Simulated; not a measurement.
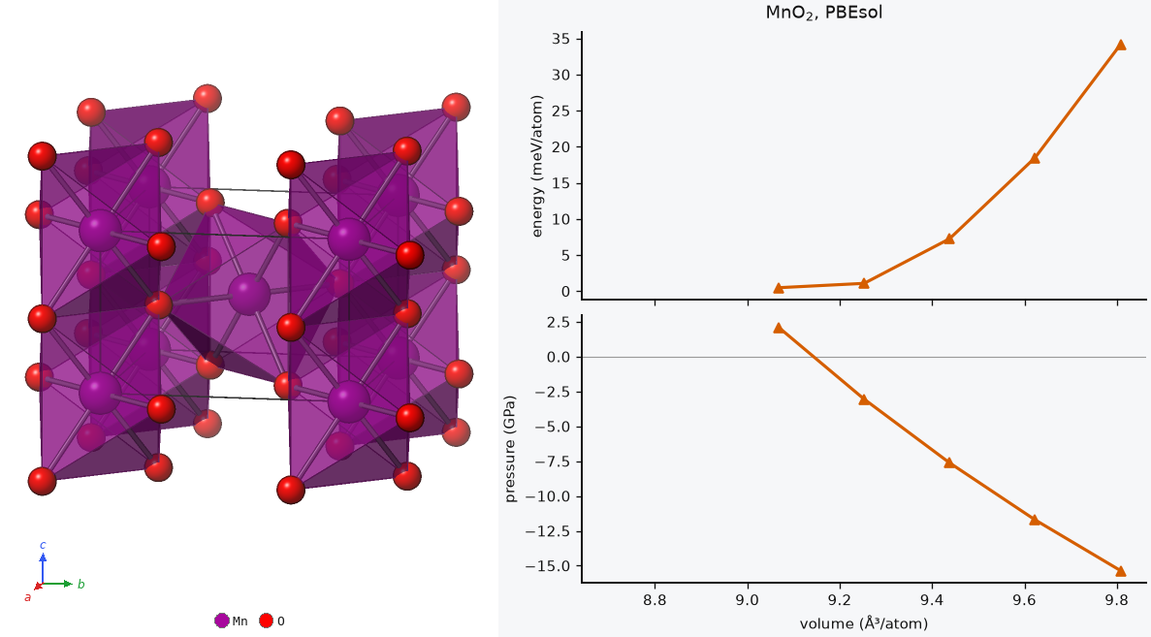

The figure shows the energy and pressure against volume for MnO₂, space group P4_2/mnm (No. 136). The conventional cell is drawn beside the plot.

Cell as given: a = 4.400 Å, b = 4.400 Å, c = 2.867 Å, α = 90.00°, β = 90.00°, γ = 90.00°; 6 atoms.

Calculation: plane-wave DFT, collinear spins; energies at scaled volumes of the given cell, shape and fractions fixed, counted from the fit's minimum, third-order Birch-Murnaghan fit. Level: PBEsol, collinear spin.

```tsv
setting	value
k mesh	6×6×9
occupations	Fermi–Dirac
smearing width	0.05 eV
potentials	built-in PAW
wave cutoff	420 eV
density cutoff	1680 eV
```

The points at volume 8.6977 Å³/atom and 8.8827 Å³/atom are left out of the plot. What values does the calculation give there?

```
volume (Å³/atom)  energy (meV/atom)  pressure (GPa)
          8.6977              18.91           14.31
          8.8827               6.17            7.89
```

Limits of the calculation: a known weakness of the program can leave such a cell on a higher state; the atomic fractions, and in a volume scan the shape, are frozen while scaling, which makes layered, chain and framework solids too stiff.

Time and hardware: a run of the PBEsol equation of state behind this (6 atoms in its input) took 91 s of wall time on one thread of Intel Xeon at 2.3 GHz. The host was shared, and the program was a development build.
